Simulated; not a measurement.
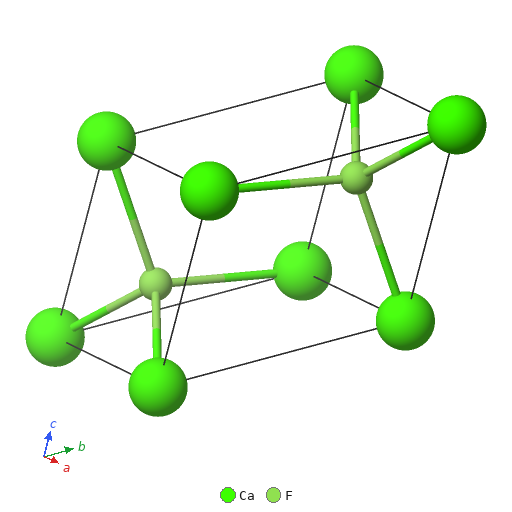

System: interstitial (added H) in CaF₂. The picture shows the cell.

Starting cell:
```
CELL_PARAMETERS angstrom
0.00000 2.75590 2.75590
2.75590 0.00000 2.75590
2.75590 2.75590 0.00000
ATOMIC_POSITIONS crystal
Ca 0.00000 0.00000 0.00000
F 0.75000 0.75000 0.75000
F 0.25000 0.25000 0.25000
```

Calculation: charge states of a point defect in a periodic supercell, each relaxed, energies over the elements' standard states with the Fermi level at the host's valence band top, point-charge and potential alignment terms added, no band filling term, levels over that top; plane waves with PAW datasets; energies extrapolated to zero smearing. Level: PBE, allowed.

- host atoms in supercell: 24
- wave cutoff: 420 eV
- k mesh: 2×2×2
- occupations: Gaussian
- smearing width: 0.01 eV
- k shift: (0, 0, 0) (mesh steps)
- start displacement: 0.06 Å
- defect kind: interstitial
- removed element: none
- added element: H
- defect place: (0.5, 0.5, 0.5) (fraction of the host cell vector)
- host gap: 7.14 eV
- static dielectric xx yy zz: (8.75, 8.75, 8.75)

Predict the formation energy of each charge state against the Fermi level.

The stable charge changes at 4.32 eV (+1/−1) above the valence band top. Of the charges run, the lowest is +1 at the valence band top, +1 at mid-gap and −1 at the conduction band bottom, 7.14 eV higher. Charge 0 is never the lowest although its neighbours on both sides are, a negative-U behaviour. With the Fermi level at mid-gap the formation energy is 1.4 eV against the elements' standard states.

| charge | formation energy with the Fermi level at the valence band top (eV) |
| --- | --- |
| +1 | −2.12 |
| 0 | 2.60 |
| −1 | 6.51 |

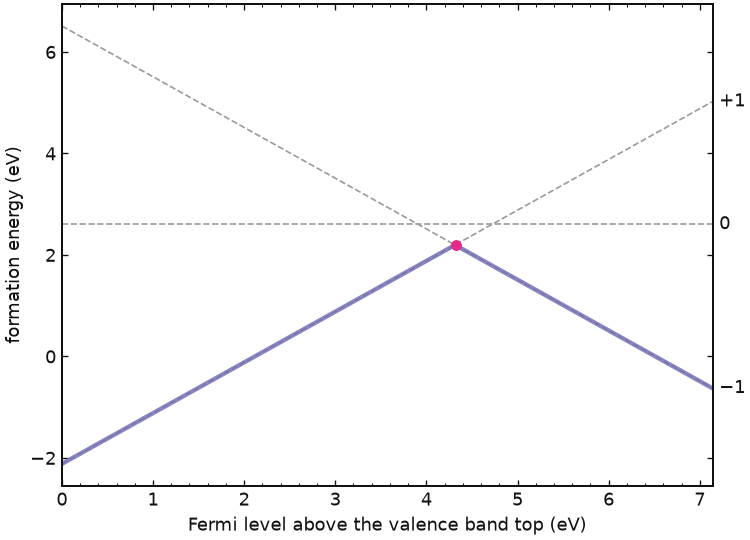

The thick line follows the lowest charge state; the axis spans the host's computed gap.

Note: charged cell in a neutralising background; coarse k mesh; potential alignment in doubt; random start near the defect, other minima possible; small supercell.

Wall-clock times: PBE single point (24 atoms), 4.6 s; PBE relaxation (3 runs, 25 atoms), 35 s to 3 min each. They ran on 4 threads of Intel Xeon Platinum 8259CL (Skylake/Cascade Lake). Launch command: `dft run input.yaml --threads 4 --pin off --max-ram 10240MiB --backend cpu --events-out ev --progress --plain --runs-dir out`. This isn't a like-for-like benchmark. The machines were shared, so the times are rough. The program was a development build.
